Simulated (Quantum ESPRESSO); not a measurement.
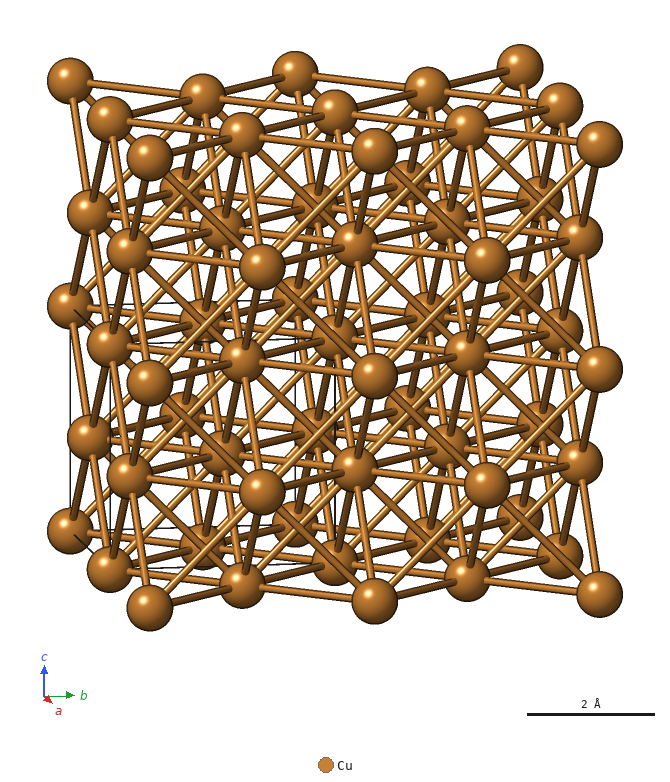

*The input geometry (ball-and-stick view of the cell 4 times as large as that of the calculation, set on its symmetry axes, repeated 2 × 2 × 2, seen slightly off an axis). An atom can appear more than once, as a periodic image.*

Near neighbours in the periodic cell (some may lie outside the picture): Cu has 12 Cu at 2.56 Å.

**Run report: Cu, projected density-of-states run (part 1 of 2)**

The run: projected density-of-states run of Cu (1 atom in the cell). Method and program: Kohn-Sham DFT of a periodic cell, rPW86PBE with rVV10, SSSP 1.3 efficiency PBE, spin-polarised (Quantum ESPRESSO 7.5).

The structure derives from an entry of the Crystallography Open Database.

Input file:
```
&CONTROL
  calculation = 'scf'
  prefix = 'pwscf'
  outdir = './tmp'
  pseudo_dir = './pseudo'
  tprnfor = .true.
  tstress = .true.
  disk_io = 'low'
/
&SYSTEM
  ibrav = 0
  nat = 1
  ntyp = 1
  ecutwfc = 55
  ecutrho = 440
  nbnd = 14
  input_dft = 'rvv10'
  occupations = 'smearing'
  smearing = 'mp'
  degauss = 0.00999582
  nspin = 2
  starting_magnetization(1) = 0.0545
/
&ELECTRONS
  conv_thr = 2d-10
  electron_maxstep = 120
  mixing_beta = 0.3
  mixing_mode = 'local-TF'
/
ATOMIC_SPECIES
Cu    63.5460 Cu.paw.z_11.ld1.psl.v1.0.0-low.upf
CELL_PARAMETERS angstrom
   0.0000000000    1.8075000000    1.8075000000
   1.8075000000    0.0000000000    1.8075000000
   1.8075000000    1.8075000000    0.0000000000
ATOMIC_POSITIONS angstrom
Cu     0.0000000000    0.0000000000    0.0000000000
K_POINTS automatic
8 8 8 0 0 0
```

File nscf.in:
```
&CONTROL
  calculation = 'nscf'
  prefix = 'pwscf'
  outdir = './tmp'
  pseudo_dir = './pseudo'
  disk_io = 'low'
/
&SYSTEM
  ibrav = 0
  nat = 1
  ntyp = 1
  ecutwfc = 55
  ecutrho = 440
  nbnd = 14
  input_dft = 'rvv10'
  occupations = 'tetrahedra_opt'
  nspin = 2
  starting_magnetization(1) = 0.0545
/
&ELECTRONS
  conv_thr = 1d-08
  electron_maxstep = 120
  mixing_beta = 0.3
  mixing_mode = 'local-TF'
/
ATOMIC_SPECIES
Cu    63.5460 Cu.paw.z_11.ld1.psl.v1.0.0-low.upf
CELL_PARAMETERS angstrom
   0.0000000000    1.8075000000    1.8075000000
   1.8075000000    0.0000000000    1.8075000000
   1.8075000000    1.8075000000    0.0000000000
ATOMIC_POSITIONS angstrom
Cu     0.0000000000    0.0000000000    0.0000000000
K_POINTS automatic
12 12 12 0 0 0
```

File projwfc.in:
```
&PROJWFC
  prefix = 'pwscf'
  outdir = './tmp'
  filpdos = 'p'
  Emin = -2
  Emax = 23
  DeltaE = 0.05
/
```

Machine: 1 thread of Intel Xeon @ 2.80GHz (Skylake/Cascade Lake), 24 GiB of memory available, shared host.

Command:
```bash
OMP_NUM_THREADS=1 pw.x -in pw.in > pw.out
OMP_NUM_THREADS=1 pw.x -in nscf.in > nscf.out
OMP_NUM_THREADS=1 projwfc.x -in projwfc.in > projwfc.out
```

The program's output:
```
This program is part of the open-source Quantum ESPRESSO suite
     for quantum simulation of materials; please cite
         "P. Giannozzi et al., J. Phys.:Condens. Matter 21 395502 (2009);
         "P. Giannozzi et al., J. Phys.:Condens. Matter 29 465901 (2017);
         "P. Giannozzi et al., J. Chem. Phys. 152 154105 (2020);
          URL
     in publications or presentations arising from this work. More details at

     file Cu.paw.z_11.ld1.psl.v1.0.0-low.upf: wavefunction(s)  4S 3D renormalized

     IMPORTANT: XC functional enforced from input :
     Exchange-correlation= RVV10
                           (   1   4  13   4  26   0   0)
     Any further DFT definition will be discarded
     Please, verify this is what you really want

     Message from routine setup:
     using ibrav=0 with symmetry is DISCOURAGED, use correct ibrav instead

     G-vector sticks info
     --------------------
     sticks:   dense  smooth     PW     G-vecs:    dense   smooth      PW
     Sum         703     361    121                12387     4477     869

     Using Slab Decomposition

     bravais-lattice index     =            0
     lattice parameter (alat)  =       4.8305  a.u.
     unit-cell volume          =      79.7006 (a.u.)^3
     number of atoms/cell      =            1
     number of atomic types    =            1
     number of electrons       =        11.00
     number of Kohn-Sham states=           14
     kinetic-energy cutoff     =      55.0000  Ry
     charge density cutoff     =     440.0000  Ry
     scf convergence threshold =      2.0E-10
     mixing beta               =       0.3000
     number of iterations used =            8  local-TF  mixing
     Exchange-correlation= RVV10
                           (   1   4  13   4  26   0   0)

     celldm(1)=   4.830501  celldm(2)=   0.000000  celldm(3)=   0.000000
     celldm(4)=   0.000000  celldm(5)=   0.000000  celldm(6)=   0.000000

     crystal axes: (cart. coord. in units of alat)
               a(1) = (   0.000000   0.707107   0.707107 )
               a(2) = (   0.707107   0.000000   0.707107 )
               a(3) = (   0.707107   0.707107   0.000000 )

     reciprocal axes: (cart. coord. in units 2 pi/alat)
               b(1) = ( -0.707107  0.707107  0.707107 )
               b(2) = (  0.707107 -0.707107  0.707107 )
               b(3) = (  0.707107  0.707107 -0.707107 )

     PseudoPot. # 1 for Cu read from file:
     Cu.paw.z_11.ld1.psl.v1.0.0-low.upf
     Pseudo is Projector augmented-wave + core cor, Zval = 11.0
     Generated using &quot;atomic&quot; code by A. Dal Corso  v.6.3MaX
     Shape of augmentation charge: PSQ
     Using radial grid of 1199 points,  6 beta functions with:
                l(1) =   0
                l(2) =   0
                l(3) =   1
                l(4) =   1
                l(5) =   2
                l(6) =   2
     Q(r) pseudized with 0 coefficients

     atomic species   valence    mass     pseudopotential
     Cu               11.00    63.54600     Cu( 1.00)

     Starting magnetic structure
     atomic species   magnetization
     Cu              0.054

     48 Sym. Ops., with inversion, found

   Cartesian axes

     site n.     atom                  positions (alat units)
         1        Cu     tau(   1) = (   0.0000000   0.0000000   0.0000000  )

     number of k points=    29  Methfessel-Paxton smearing, width (Ry)=  0.0100
                       cart. coord. in units 2pi/alat
        k(    1) = (   0.0000000   0.0000000   0.0000000), wk =   0.0019531
        k(    2) = (   0.0883883   0.0883883  -0.0883883), wk =   0.0156250
        k(    3) = (   0.1767767   0.1767767  -0.1767767), wk =   0.0156250
        k(    4) = (   0.2651650   0.2651650  -0.2651650), wk =   0.0156250
        k(    5) = (  -0.3535534  -0.3535534   0.3535534), wk =   0.0078125
        k(    6) = (   0.1767767   0.0000000   0.0000000), wk =   0.0117188
        k(    7) = (   0.2651650   0.0883883  -0.0883883), wk =   0.0468750
        k(    8) = (   0.3535534   0.1767767  -0.1767767), wk =   0.0468750
        k(    9) = (  -0.2651650  -0.4419417   0.4419417), wk =   0.0468750
        k(   10) = (  -0.1767767  -0.3535534   0.3535534), wk =   0.0468750
        k(   11) = (  -0.0883883  -0.2651650   0.2651650), wk =   0.0468750
        k(   12) = (   0.0000000  -0.1767767   0.1767767), wk =   0.0234375
        k(   13) = (   0.3535534   0.0000000   0.0000000), wk =   0.0117188
        k(   14) = (   0.4419417   0.0883883  -0.0883883), wk =   0.0468750
        k(   15) = (  -0.1767767  -0.5303301   0.5303301), wk =   0.0468750
        k(   16) = (  -0.0883883  -0.4419417   0.4419417), wk =   0.0468750
        k(   17) = (   0.0000000  -0.3535534   0.3535534), wk =   0.0234375
        k(   18) = (   0.5303301  -0.0000000   0.0000000), wk =   0.0117188
        k(   19) = (  -0.0883883  -0.6187184   0.6187184), wk =   0.0468750
        k(   20) = (   0.0000000  -0.5303301   0.5303301), wk =   0.0234375
        k(   21) = (  -0.7071068   0.0000000   0.0000000), wk =   0.0058594
        k(   22) = (   0.3535534   0.1767767   0.0000000), wk =   0.0468750
        k(   23) = (  -0.2651650  -0.4419417   0.6187184), wk =   0.0937500
        k(   24) = (  -0.1767767  -0.3535534   0.5303301), wk =   0.0468750
        k(   25) = (  -0.1767767  -0.5303301   0.7071068), wk =   0.0468750
        k(   26) = (  -0.0883883  -0.4419417   0.6187184), wk =   0.0937500
        k(   27) = (   0.0000000  -0.3535534   0.5303301), wk =   0.0468750
        k(   28) = (  -0.7071068   0.1767767  -0.0000000), wk =   0.0234375
        k(   29) = (  -0.7071068   0.3535534   0.0000000), wk =   0.0117188

     Dense  grid:    12387 G-vectors     FFT dimensions: (  36,  36,  36)

     Smooth grid:     4477 G-vectors     FFT dimensions: (  24,  24,  24)

     Generating pointlists ...
     new r_m :   0.4125 (alat units)  1.9926 (a.u.) for type    1

     Initial potential from superposition of free atoms

     starting charge      10.9998, renormalised to      11.0000

Carrying out rVV10 run using the following parameters:
Nqs =      20    Nr_points =    1024   r_max =   100.000
b_value =  6.30000    beta =  0.00901
     q_mesh =  0.00010000  0.00030000  0.00058939  0.00100810
               0.00161396  0.00249058  0.00375900  0.00559430
               0.00824984  0.01209221  0.01765183  0.02569619
               0.03733578  0.05417739  0.07854596  0.11380545
               0.16482331  0.23864234  0.34545298  0.50000000

Gradients computed in Reciprocal space

     Starting wfcs are    9 randomized atomic wfcs +    5 random wfcs

     Self-consistent Calculation

     iteration #  1     ecut=    55.00 Ry     beta= 0.30
     Davidson diagonalization with overlap
     ethr =  1.00E-02,  avg # of iterations =  6.0

     Threshold (ethr) on eigenvalues was too large:
     Diagonalizing with lowered threshold

     Davidson diagonalization with overlap
     ethr =  8.30E-04,  avg # of iterations =  1.0

     total energy              =    -215.04614028 Ry
     estimated scf accuracy    <       0.09096570 Ry

     total magnetization       =     0.20 Bohr mag/cell
     absolute magnetization    =     0.20 Bohr mag/cell

     iteration #  2     ecut=    55.00 Ry     beta= 0.30
     Davidson diagonalization with overlap
     ethr =  8.27E-04,  avg # of iterations =  1.2

     total energy              =    -215.05063658 Ry
     estimated scf accuracy    <       0.01340256 Ry

     total magnetization       =     0.13 Bohr mag/cell
     absolute magnetization    =     0.13 Bohr mag/cell

     iteration #  3     ecut=    55.00 Ry     beta= 0.30
     Davidson diagonalization with overlap
     ethr =  1.22E-04,  avg # of iterations =  1.5

     total energy              =    -215.05274019 Ry
     estimated scf accuracy    <       0.00279177 Ry

     total magnetization       =     0.05 Bohr mag/cell
     absolute magnetization    =     0.05 Bohr mag/cell

     iteration #  4     ecut=    55.00 Ry     beta= 0.30
     Davidson diagonalization with overlap
     ethr =  2.54E-05,  avg # of iterations =  1.6

     total energy              =    -215.05316803 Ry
     estimated scf accuracy    <       0.00016371 Ry

     total magnetization       =    -0.02 Bohr mag/cell
     absolute magnetization    =     0.02 Bohr mag/cell

     iteration #  5     ecut=    55.00 Ry     beta= 0.30
     Davidson diagonalization with overlap
     ethr =  1.49E-06,  avg # of iterations =  2.5

     total energy              =    -215.05319915 Ry
     estimated scf accuracy    <       0.00000336 Ry

     total magnetization       =    -0.00 Bohr mag/cell
     absolute magnetization    =     0.00 Bohr mag/cell

     iteration #  6     ecut=    55.00 Ry     beta= 0.30
     Davidson diagonalization with overlap
     ethr =  3.05E-08,  avg # of iterations =  1.8
     Minimization algorithm failed to find Fermi energy: reverting to bisection
     Possible cause: smearing is larger than the electronic band-gap.

     total energy              =    -215.05320121 Ry
     estimated scf accuracy    <       0.00000106 Ry

     total magnetization       =     0.00 Bohr mag/cell
     absolute magnetization    =     0.00 Bohr mag/cell

     iteration #  7     ecut=    55.00 Ry     beta= 0.30
     Davidson diagonalization with overlap
     ethr =  9.66E-09,  avg # of iterations =  1.1
     Minimization algorithm failed to find Fermi energy: reverting to bisection
     Possible cause: smearing is larger than the electronic band-gap.

     total energy              =    -215.05320133 Ry
     estimated scf accuracy    <       0.00000007 Ry

     total magnetization       =    -0.00 Bohr mag/cell
     absolute magnetization    =     0.00 Bohr mag/cell

     iteration #  8     ecut=    55.00 Ry     beta= 0.30
     Davidson diagonalization with overlap
     ethr =  5.92E-10,  avg # of iterations =  2.2
     Minimization algorithm failed to find Fermi energy: reverting to bisection
     Possible cause: smearing is larger than the electronic band-gap.

     total energy              =    -215.05320135 Ry
     estimated scf accuracy    <       0.00000004 Ry

     total magnetization       =    -0.00 Bohr mag/cell
     absolute magnetization    =     0.00 Bohr mag/cell

     iteration #  9     ecut=    55.00 Ry     beta= 0.30
     Davidson diagonalization with overlap
     ethr =  3.53E-10,  avg # of iterations =  1.5
     Minimization algorithm failed to find Fermi energy: reverting to bisection
     Possible cause: smearing is larger than the electronic band-gap.

     total energy              =    -215.05320137 Ry
     estimated scf accuracy    <       0.00000001 Ry

     total magnetization       =     0.00 Bohr mag/cell
     absolute magnetization    =     0.00 Bohr mag/cell

     iteration # 10     ecut=    55.00 Ry     beta= 0.30
     Davidson diagonalization with overlap
     ethr =  9.35E-11,  avg # of iterations =  1.1
     Minimization algorithm failed to find Fermi energy: reverting to bisection
     Possible cause: smearing is larger than the electronic band-gap.

     total energy              =    -215.05320137 Ry
     estimated scf accuracy    <          2.6E-09 Ry

     total magnetization       =     0.00 Bohr mag/cell
     absolute magnetization    =     0.00 Bohr mag/cell

     iteration # 11     ecut=    55.00 Ry     beta= 0.30
     Davidson diagonalization with overlap
     ethr =  2.34E-11,  avg # of iterations =  1.2
     Minimization algorithm failed to find Fermi energy: reverting to bisection
     Possible cause: smearing is larger than the electronic band-gap.

     Magnetic moment per site  (integrated on atomic sphere of radius R)
     atom   1 (R=0.412)  charge=  9.8344  magn=  0.0000

     End of self-consistent calculation

 ------ SPIN UP ------------

          k = 0.0000 0.0000 0.0000 (   537 PWs)   bands (ev):

     3.3203   9.7350   9.7350   9.7350  10.5632  10.5632  35.7296  37.9542
    37.9542  37.9542  40.5376  40.5376  40.5376  44.2424

          k = 0.0884 0.0884-0.0884 (   540 PWs)   bands (ev):

     3.8838   9.6239   9.8297   9.8297  10.5341  10.5341  31.5946  36.2190
    36.7313  36.7313  42.5169  42.5483  42.5483  45.4718

          k = 0.1768 0.1768-0.1768 (   549 PWs)   bands (ev):

     5.4459   9.4764   9.8912   9.8912  10.6495  10.6495  25.1705  35.4866
    35.4866  35.4962  41.3372  41.3372  42.4533  46.9027

          k = 0.2652 0.2652-0.2652 (   550 PWs)   bands (ev):

     7.1766   9.7679   9.7679  10.1274  10.9789  10.9789  19.5957  34.5411
    34.8567  34.8567  38.8342  38.8342  42.8054  51.8186

          k =-0.3536-0.3536 0.3536 (   568 PWs)   bands (ev):

     7.6410   9.6974   9.6974  11.1439  11.1439  11.7229  16.4449  34.1255
    34.7025  34.7025  37.8967  37.8967  42.9985  56.4588

          k = 0.1768 0.0000 0.0000 (   544 PWs)   bands (ev):

     4.0698   9.5184   9.9146   9.9146  10.3717  10.6435  33.8572  33.9631
    33.9631  35.7957  40.6077  44.0326  45.0333  45.0333

          k = 0.2652 0.0884-0.0884 (   553 PWs)   bands (ev):

     5.3009   9.3029   9.9449  10.0611  10.4437  10.7675  27.6287  32.1663
    33.6359  35.9953  38.8381  43.6693  46.0008  47.0389

          k = 0.3536 0.1768-0.1768 (   543 PWs)   bands (ev):

     7.0831   9.3359   9.7043   9.9995  11.0375  11.1871  21.6954  31.4476
    32.2549  33.7809  42.4352  43.0754  43.3408  47.4620

          k =-0.2652-0.4419 0.4419 (   551 PWs)   bands (ev):

     7.9026   9.4956   9.8870  10.0758  11.1555  12.8746  17.1331  30.2195
    31.9481  33.5629  41.3093  41.8315  45.9252  50.4004

          k =-0.1768-0.3536 0.3536 (   547 PWs)   bands (ev):

     7.7948   9.5682   9.8861   9.9274  10.9358  12.3156  18.3995  29.0500
    33.7417  34.4246  40.2051  41.4072  46.8039  50.7275

          k =-0.0884-0.2652 0.2652 (   551 PWs)   bands (ev):

     6.5160   9.3375   9.7771  10.0166  10.5086  11.2267  23.5910  28.9645
    36.3489  36.7253  39.9918  40.4677  45.2922  47.2297

          k = 0.0000-0.1768 0.1768 (   553 PWs)   bands (ev):

     4.7874   9.4447   9.9088   9.9893  10.3539  10.7366  29.5243  30.1692
    38.3663  39.3938  40.0033  40.6869  41.3799  46.5371

          k = 0.3536 0.0000 0.0000 (   560 PWs)   bands (ev):

     6.0909   9.0101  10.0921  10.4050  10.4050  10.8394  29.7951  29.7951
    31.1771  31.8702  34.5884  50.3091  50.3091  50.7268

          k = 0.4419 0.0884-0.0884 (   547 PWs)   bands (ev):

     7.4113   8.8166   9.9133  10.4969  11.0639  11.3294  24.6569  27.8873
    28.6043  32.3016  36.7550  48.8303  49.1299  52.8581

          k =-0.1768-0.5303 0.5303 (   550 PWs)   bands (ev):
```

Timing: the Quantum ESPRESSO run behind this took 30 s (wall time) on one thread of Intel Xeon at 2.8 GHz (Skylake/Cascade Lake). The machine was shared with other jobs.
